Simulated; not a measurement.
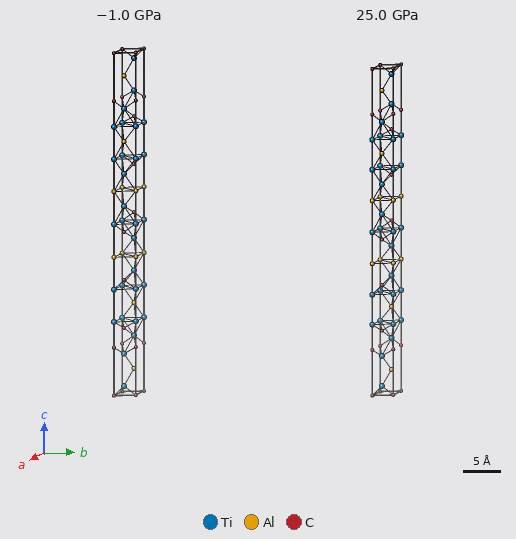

A crystal of Ti5Al2C3 (set up in R-3m), relaxed (cell and atoms) at several target pressures. The picture shows the first and the last member. Style: ball-and-stick. Shown: the conventional cell (3 times the calculation's cell), slightly off an axis. Lengths and directions refer to the drawn axes.

Computed with an electronic-structure code: DFT PBEsol, scalar-relativistic, plane waves, PAW. (plane-wave cutoff 420 eV; k-point mesh 12 × 12 × 12; occupations gaussian; smearing width 0.1 eV; no spin polarisation; cell and atoms relaxed; force threshold 0.008 eV/Å)

```csv
pressure (GPa),volume (Å³/atom),a (Å),c (Å)
−1.0,12.993,3.051,48.335
0.0,12.911,3.046,48.217
1.0,?,?,?
4.0,12.600,3.023,47.773
12.0,12.080,2.983,47.026
25.0,11.419,2.930,46.084
```

**Estimate the missing row from the others, and compare with the calculation.**

Murnaghan's form V = V₀(1 + B′P/B₀)^(−1/B′), with V₀ = 12.911 Å³ from the row at zero pressure, fits the other rows with B₀ = 157 GPa and B′ = 4.08 (largest miss 0.002 Å³). At 1.0 GPa it gives 12.911 × (1 + 4.08 × 1.0/157)^(−1/4.08) = 12.830 Å³ per atom. The calculation gives 12.827 Å³/atom (a = 3.040 Å, c = 48.096 Å). The estimate is 0.003 Å³/atom too high. From the first member to the last: Al–Ti 2.893 → 2.710 Å, Al–Ti 2.879 → 2.703 Å, Ti–Ti 3.051 → 2.930 Å.

The whole series:

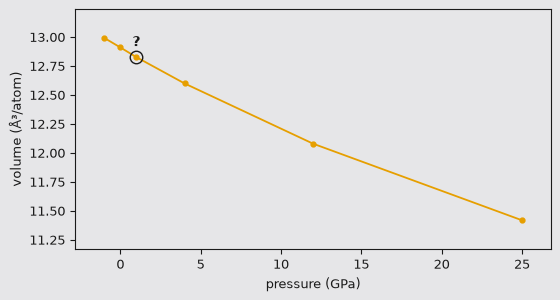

Whether another phase lies lower wasn't checked.

Run times: 6 of the runs behind this (inputs of 10 atoms) took 3.4 to 8.8 min of wall time each (median 4 min), on 2 threads of AMD EPYC (Zen 3) or Arm Neoverse V1. Among them: PBEsol cell relaxation, 8.8 min. Launch command: `dft run input.yaml --threads 2 --pin off --max-ram 5120MiB --backend cpu --events-out ev --progress --plain --runs-dir out`. The hosts were shared, so the times are rough. The program was a development build.
